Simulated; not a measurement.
**Energy of EuTiO3 along an even scaling of the cell**

System: EuTiO3 (5 atoms in the cell).
Method: Kohn-Sham DFT of a periodic cell, PBE, built-in PAW, spin-polarised.

The 6 runs differ only in the geometry, by an even scaling of the cell at fixed fractional positions. The structure derives from an entry of the Crystallography Open Database.

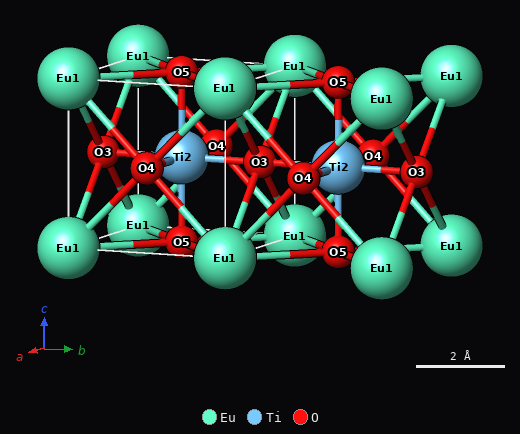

Figure 1. The structure of run 4 (ball-and-stick view of the cell of the calculation, repeated 1 × 2 × 1, seen slightly off an axis; atoms are numbered from 1 in the order of the input).

### Input of run 4
```yaml
crystal:
  lattice:
    - [3.9308616808, 0.0, 0.0]
    - [0.0, 3.9308616808, 0.0]
    - [0.0, 0.0, 3.9308616808]
  atoms:
    - { symbol: Eu, position: [0.0, 0.0, 0.0], spin: 7.0 }
    - { symbol: Ti, position: [0.5, 0.5, 0.5], spin: 1.0 }
    - { symbol: O, position: [0.5, 0.0, 0.5] }
    - { symbol: O, position: [0.0, 0.5, 0.5] }
    - { symbol: O, position: [0.5, 0.5, 0.0] }
hamiltonian:
  xc: pbe
  pseudopotentials: { kind: paw }
magnetization:
  spin_polarized: true
kpoints:
  mp_grid: { grid: [7, 7, 7] }
scf:
  occupations: { method: fermi_dirac, width: 0.05 }
output:
  forces: true
  stress: true
  eigenvalues: true
```

Command:
```bash
dft run input.yaml --threads 2 --pin off --max-ram 5120MiB --backend cpu --events-out ev --progress --plain --runs-dir out
```

Lattice vectors (Å) and fractional positions of run 4:
```
   3.930862    0.000000    0.000000
   0.000000    3.930862    0.000000
   0.000000    0.000000    3.930862
Eu  0.000000  0.000000  0.000000
Ti  0.500000  0.500000  0.500000
O   0.500000  0.000000  0.500000
O   0.000000  0.500000  0.500000
O   0.500000  0.500000  0.000000
```

Run 5 differs from it as follows:
```diff
-    - [3.9308616808, 0.0, 0.0]
-    - [0.0, 3.9308616808, 0.0]
-    - [0.0, 0.0, 3.9308616808]
+    - [3.9563874719, 0.0, 0.0]
+    - [0.0, 3.9563874719, 0.0]
+    - [0.0, 0.0, 3.9563874719]
```

### Results, with one run withheld

```tsv
run	volume per atom (Å³)	free energy per atom, from the lowest run given (meV)	pressure (GPa)
1	11.195	43.13	16.33
2	11.433	22.57	11.39
3	11.909	1.69	2.97
4	12.148	0.00	−0.62
5	12.386	?	?
6	12.624	11.23	−6.75
```

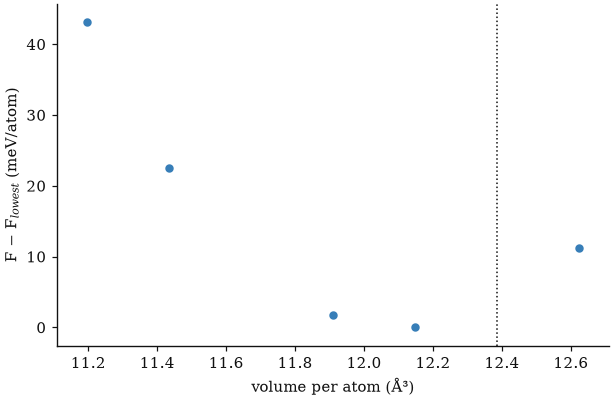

Figure 2. Free energy per atom of the runs given; the dotted line marks run 5.

Estimate the energy of run 5 from the others.

A cubic polynomial in V^(−2/3) (the Birch–Murnaghan form), fitted to the 5 runs given, misses them by under 0.01 meV per atom. With x = V^(−2/3) − 0.19246 Å⁻², it reads F = 3.1098 + 2311.7 x + 4.1956e+05 x² + 5.845e+05 x³ (meV per atom). At run 5 it gives 3.36 meV per atom, and the run itself gives 3.33. The slope of the fit gives a pressure −dF/dV of −3.84 GPa there, and the run prints −3.85 GPa. The fit has its minimum at 12.104 Å³ per atom, where V d²F/dV² gives 176 GPa: the bulk modulus at this level, since symmetry fixes the shape and the positions.

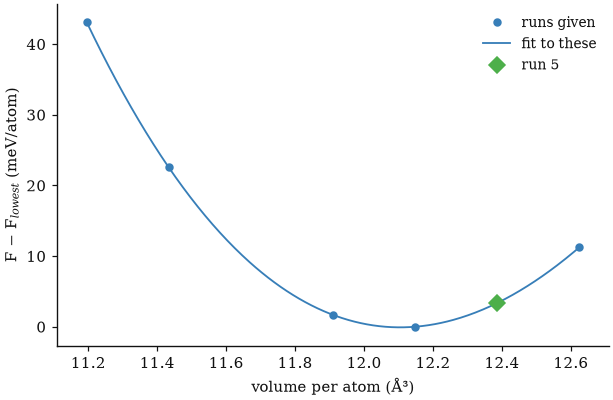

Figure 3. The fit and the withheld run.

### Output, shortened to warnings, some set-up lines, iterations and results (run 5)
```
Basis set: ecut = 420 eV, 1213 PW (Γ), exchange–correlation on 54×54×54 points (8 copies of the dense FFT grid, shifted against one another)
Symmetry: 48 space group operations
k-points: 20 of 343
Initial density: superposition of atomic densities (chi_scale 0.1, normalization cell, long waves kept (reshape's long-wave potential 0.01 eV rms))
[...]
SCF iter   1: F=—  HF=-12978.356603 eV  |F-HF|=—  |Δ(HF+E_count)|=         —  Δρ=5.61e-2 (↑4.23e-2 ↓5.61e-2)  dr2=8.52e0  dr2_m=3.28e-1  M=6.608 μB ∫|m|=6.755 μB  β_m=0.30  …
SCF iter   2: F=—  HF=-12977.280028 eV  |F-HF|=—  |Δ(HF+E_count)|=    1.08e0  Δρ=3.92e-2 (↑2.76e-2 ↓3.92e-2)  dr2=4.41e0  dr2_m=2.16e-1  M=6.614 μB ∫|m|=6.770 μB  β_m=0.57  …
SCF iter   3: F=—  HF=-12976.353649 eV  |F-HF|=—  |Δ(HF+E_count)|=   9.26e-1  Δρ=1.36e-2 (↑1.36e-2 ↓1.28e-2)  dr2=6.57e-1  dr2_m=3.03e-2  M=6.659 μB ∫|m|=6.799 μB  β_m=0.68  …
SCF iter   4: F=—  HF=-12976.331642 eV  |F-HF|=—  |Δ(HF+E_count)|=   2.20e-2  Δρ=1.73e-2 (↑1.73e-2 ↓6.20e-3)  dr2=2.11e-1  dr2_m=3.44e-2  M=6.790 μB ∫|m|=6.905 μB  β_m=0.84  …
SCF iter   5: F=—  HF=-12976.652734 eV  |F-HF|=—  |Δ(HF+E_count)|=   3.21e-1  Δρ=7.15e-3 (↑7.15e-3 ↓4.03e-3)  dr2=6.75e-2  dr2_m=3.51e-3  M=6.839 μB ∫|m|=6.955 μB  β_m=0.92  …
SCF iter   6: F=—  HF=-12976.725052 eV  |F-HF|=—  |Δ(HF+E_count)|=   7.23e-2  Δρ=7.63e-3 (↑7.63e-3 ↓1.31e-3)  dr2=5.12e-2  dr2_m=7.14e-3  M=6.873 μB ∫|m|=6.987 μB  β_m=0.92  …
SCF iter   7: F=—  HF=-12976.738321 eV  |F-HF|=—  |Δ(HF+E_count)|=   1.33e-2  Δρ=1.16e-3 (↑8.78e-4 ↓1.16e-3)  dr2=2.63e-3  dr2_m=6.42e-5  M=6.873 μB ∫|m|=6.980 μB  β_m=0.96  …
SCF iter   8: F=—  HF=-12976.738467 eV  |F-HF|=—  |Δ(HF+E_count)|=   1.45e-4  Δρ=7.23e-4 (↑7.23e-4 ↓5.18e-4)  dr2=1.01e-3  dr2_m=2.21e-5  M=6.869 μB ∫|m|=6.971 μB  β_m=0.98  …
SCF iter   9: F=—  HF=-12976.738762 eV  |F-HF|=—  |Δ(HF+E_count)|=   2.96e-4  Δρ=1.68e-4 (↑1.68e-4 ↓1.32e-4)  dr2=4.51e-5  dr2_m=1.65e-6  M=6.869 μB ∫|m|=6.971 μB  β_m=0.99  …
SCF iter  10: F=—  HF=-12976.737330 eV  |F-HF|=—  |Δ(HF+E_count)|=   1.43e-3  Δρ=6.25e-5 (↑6.25e-5 ↓3.69e-5)  dr2=7.32e-6  dr2_m=3.23e-7  M=6.869 μB ∫|m|=6.971 μB  β_m=1.00  …
SCF iter  11: F=—  HF=-12976.737332 eV  |F-HF|=—  |Δ(HF+E_count)|=   2.80e-6  Δρ=4.95e-5 (↑4.95e-5 ↓1.77e-5)  dr2=3.12e-6  dr2_m=2.80e-7  M=6.869 μB ∫|m|=6.971 μB  β_m=1.00  …
SCF iter  12: F=—  HF=-12976.737333 eV  |F-HF|=—  |Δ(HF+E_count)|=   5.94e-7  Δρ=4.22e-6 (↑4.22e-6 ↓3.38e-6)  dr2=2.73e-8  dr2_m=1.27e-9  M=6.869 μB ∫|m|=6.971 μB  β_m=0.96  …
SCF iter  13: F=-12976.737333 eV  HF=-12976.737333 eV  |F-HF|=1.07e-8  |Δ(HF+E_count)|=   1.29e-8  Δρ=3.45e-6 (↑3.45e-6 ↓2.11e-6)  dr2=1.40e-8  dr2_m=1.16e-9  M=6.869 μB …
SCF 1 converged in 13 iterations: F = -12976.737333 eV  dr2 = 1.40e-8
SCF converged after 13 iterations
Magnetization: 6.8689 μB (26.9345 up, 20.0655 down)
Absolute magnetization: 6.9707 μB (∫|ρ↑−ρ↓|, with the PAW one-centre terms)
Spin contamination: 0.0239 ħ² per cell (⟨S²⟩ above its minimum at these occupations)
Per-site moments (μB) at R_I (Å): [(6.644791851995452, 1.1540052192825714), (0.07434425431476738, 0.816004916079375), (-0.01659273126037819, 0.816004916079375), (-0.016592731260378208, 0.816004916079375), (-0.016592731260378055, 0.816004916079375)]
Free energy (F): -12976.737333 eV
Harris-Foulkes:  -12976.737333 eV  (|F-HF|=1.07e-8)
Internal energy: -12976.710246 eV  (E = F + TS)
E sigma→0 (E₀):  -12976.723790 eV
Entropy (-TS):   -0.027087 eV (-5.417 meV/atom)
Fermi energy:    13.536931 eV
--- Per-component energies (eV) ---
  E_band       = -83.818793
  E_kinetic    = 1150.399236
  E_local      = -3249.114295  (includes V_loc(G=0)·N_el)
  E_nonlocal   = 617.836759
  E_hartree    = 1251.264210
  E_xc         = -499.768931
  E_vxc        = -612.188474  (∫ρ·V_xc dr)
  E_paw        = -7905.410735  (= ΣΔE_a)
  E_vpaw       = -493.291362  (= ΣTr[D̂ρ^β])
  E_aug_tail   = 0.007460  (compensation charges beyond the density's cutoff)
  E_ewald      = -4341.923950
  E_smearing   = -0.027087  (= −TS)
  E_closure    = -0.000000  (closes the sum)
  Σ components = -12976.737333   (vs F -12976.737333, Δ=0.00e0)
--- Forces (eV/Å), atoms counted from 1 ---
  atom   1  Eu    -0.00000000     0.00000000    -0.00000000
  atom   2  Ti     0.00000000    -0.00000000     0.00000000
  atom   3  O     -0.00000000    -0.00000000     0.00000000
  atom   4  O      0.00000000     0.00000000     0.00000000
  atom   5  O     -0.00000000     0.00000000    -0.00000000
  max |Σ_I F_I| component: 9.16e-29 eV/Å
--- Stress (GPa, compression-positive) ---
       -3.845339       0.000000       0.000000
       -0.000000      -3.845339       0.000000
        0.000000       0.000000      -3.845339
  P = ⅓ Tr σ = -3.8453 GPa (-38.453 kbar)
```

Timing: 6 timed runs behind this (PBE single point; inputs of 5 atoms) needed 5.8 to 6.9 s of wall time each (median 5.8 s), on 2 threads of Arm Neoverse V1. The hosts were shared, so the times are rough. The program was a development build.
